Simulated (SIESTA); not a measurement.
**Energy of ZrBrN along an even scaling of the cell**

System: ZrBrN (6 atoms in the cell).
Method: Kohn-Sham DFT of a periodic cell, LDA, PseudoDojo 0.4 standard, converted to PSML, no spin polarisation (SIESTA 5.4.2).

The 7 runs differ only in the geometry, by an even scaling of the cell at fixed fractional positions. The structure derives from a Materials Project entry.

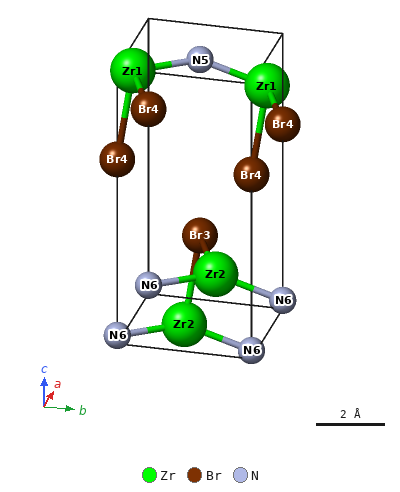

Figure 1. The structure of run 4 (ball-and-stick view of the cell of the calculation, seen at an oblique angle; atoms are numbered from 1 in the order of the input). An atom can appear more than once, as a periodic image.

## Input of run 4
```
SystemName                      ZrBrN
SystemLabel                     ZrBrN
NumberOfSpecies                 3
NumberOfAtoms                   6
%block ChemicalSpeciesLabel
  1  40 Zr
  2  35 Br
  3   7 N
%endblock ChemicalSpeciesLabel

LatticeConstant                 1.0 Ang
%block LatticeVectors
     3.6197377800     0.0000000000     0.0000000000
     0.0000000000     4.1192916600     0.0000000000
     0.0000000000     0.0000000000     9.0223869100
%endblock LatticeVectors
AtomicCoordinatesFormat         Fractional
%block AtomicCoordinatesAndAtomicSpecies
     0.5000000000     0.0000000000     0.9019942000  1  Zr
     0.0000000000     0.5000000000     0.0980058000  1  Zr
     0.5000000000     0.5000000000     0.3298596800  2  Br
     0.0000000000     0.0000000000     0.6701403200  2  Br
     0.5000000000     0.5000000000     0.9694877900  3  N
     0.0000000000     0.0000000000     0.0305122100  3  N
%endblock AtomicCoordinatesAndAtomicSpecies

%block kgrid.MonkhorstPack
    5   0   0  0.0
    0   5   0  0.0
    0   0   2  0.0
%endblock kgrid.MonkhorstPack
XC.Functional                   LDA
XC.Authors                      PW92
PAO.BasisSize                   DZP
PAO.EnergyShift                 0.003 Ry
Mesh.Cutoff                     800 Ry
OccupationFunction              FD
ElectronicTemperature           0.05 eV
MaxSCFIterations                120
SCF.MustConverge                false
SCF.Mixer.Method                Pulay
SCF.Mixer.Weight                0.25
SCF.Mixer.History               8
SCF.DM.Tolerance                5.0e-05
SCF.H.Tolerance                 1.0e-03 eV
WriteForces                     true
Charge.Mulliken                 end
%block PAO.Basis
  Zr 5
  n=4 0 2
    3.504 0.000
  n=5 0 2
    8.951 0.000
  n=4 1 2
    4.065 0.000
  n=5 1 1
    8.951
  n=4 2 2
    7.326 0.000
%endblock PAO.Basis
```

Command:
```bash
siesta < ZrBrN.fdf > ZrBrN.out 2>&1
```

Run 6 differs from it as follows:
```diff
-     3.6197377800     0.0000000000     0.0000000000
-     0.0000000000     4.1192916600     0.0000000000
-     0.0000000000     0.0000000000     9.0223869100
+     3.6673713712     0.0000000000     0.0000000000
+     0.0000000000     4.1734990824     0.0000000000
+     0.0000000000     0.0000000000     9.1411161428
```

## Results, with one run withheld

```tsv
run	volume per atom (Å³)	free energy per atom, from the lowest run given (meV)	pressure (GPa)	gap on the mesh (eV)
1	21.076	14.01	5.07	1.56
2	21.525	3.54	2.46	1.57
3	21.973	0.00	0.13	1.57
4	22.422	2.67	−1.99	1.57
5	22.870	10.98	−3.90	1.57
6	23.319	?	?	?
7	23.767	42.35	−7.19	1.57
```

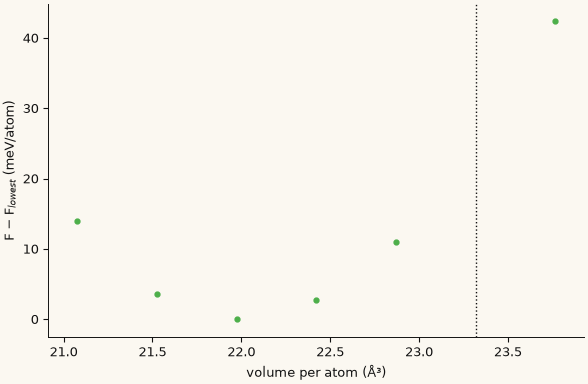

Figure 2. Free energy per atom of the runs given; the dotted line marks run 6.

Fit the runs given and predict run 6.

A cubic polynomial in V^(−2/3) (the Birch–Murnaghan form), fitted to the 6 runs given, misses them by at most 0.01 meV per atom. With x = V^(−2/3) − 0.12644 Å⁻², it reads F = 0.89157 − 1935.1 x + 1.0328e+06 x² + 36714 x³ (meV per atom). At run 6 it gives 24.38 meV per atom, and the run itself gives 24.36. The slope of the fit gives a pressure −dF/dV of −5.63 GPa there, and the run prints −5.63 GPa. The fit has its minimum at 21.997 Å³ per atom, where V d²F/dV² gives 109 GPa. Cell shape and fractional positions are held, so this is the stiffness under even scaling; the relaxed bulk modulus wasn't computed and can be far lower in a crystal of layers, chains or molecules like this one.

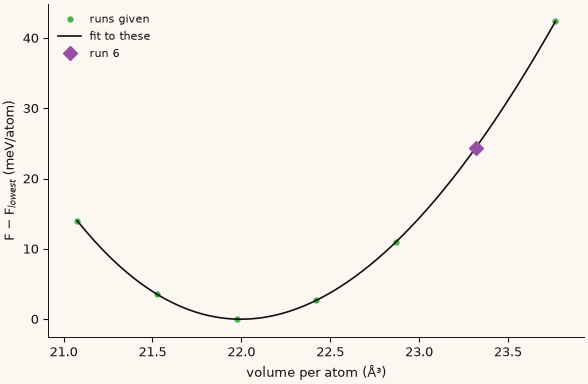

Figure 3. The fit and the withheld run.

## Some lines of the output (run 6)
```
[...]
outcell: Cell volume (Ang**3)        :    139.9118
stepf: Fermi-Dirac step function
siesta: Etot    =     -4173.575730
siesta: FreeEng =     -4173.575730
        iscf     Eharris(eV)        E_KS(eV)     FreeEng(eV)     dDmax    Ef(eV) dHmax(eV)
siesta: E_KS(eV) =            -4189.5209
siesta: E_KS - E_eggbox =     -4189.5209
siesta: Etot    =     -4189.520896
siesta: FreeEng =     -4189.520896
siesta:         Fermi =      -6.027602
siesta: Cell volume =        139.911831 Ang**3
    Orbital volume contribution        =           5.462253 eV
```

Notes: Points of doubt noted for this run: mulliken charges of long orbitals. With a small basis of atomic orbitals these values can differ much from converged plane-wave results.

Timing: 7 timed runs behind this (LDA single point; inputs of 6 atoms) took 72 to 83 s of wall time each (median 78 s), on one thread of Intel Xeon 6975P-C (Granite Rapids). The hosts were shared with other jobs.
